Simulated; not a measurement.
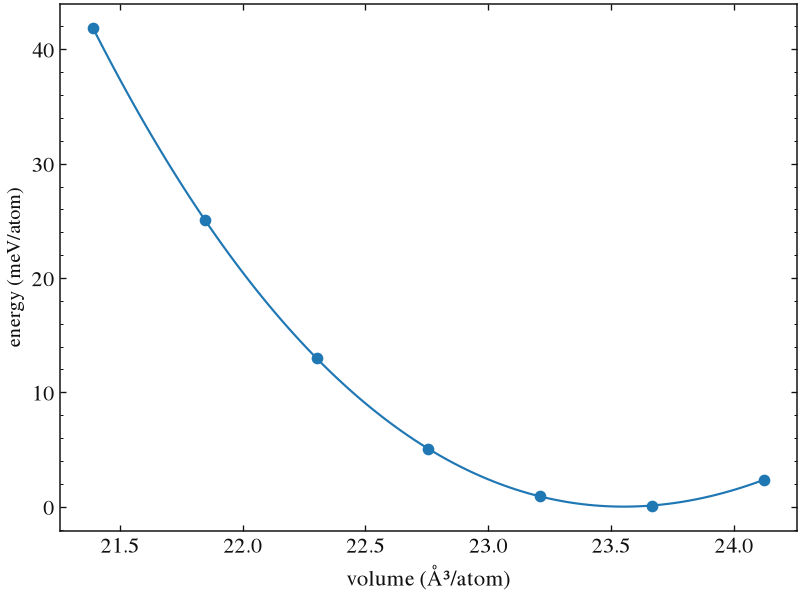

The plot gives the computed energy against volume for ZnSe, space group F-43m (No. 216).

Cell as given: a = 4.008 Å, b = 4.008 Å, c = 4.008 Å, α = 60.00°, β = 60.00°, γ = 60.00°; 2 atoms.

Calculation: plane-wave DFT, no spin polarisation; energies at scaled volumes of the given cell, shape and fractions fixed, counted from the fit's minimum, third-order Birch-Murnaghan fit. Level: PBE.

k mesh 8×8×8; occupations Fermi–Dirac; smearing width 0.05 eV; potentials built-in PAW small core; wave cutoff 420 eV; density cutoff 1680 eV.

Give the values behind the plot as a table.

| volume (Å³/atom) | energy (meV/atom) |
| --- | --- |
| 21.39 | 41.86 |
| 21.85 | 25.09 |
| 22.30 | 12.99 |
| 22.76 | 5.06 |
| 23.21 | 0.89 |
| 23.67 | 0.10 |
| 24.12 | 2.34 |

Run time: the PBE equation of state behind this (2 atoms in its input) needed 6.8 s on 2 threads of AMD EPYC 7B13 (Zen 3). The host was shared, so the time is rough. The program was a development build.
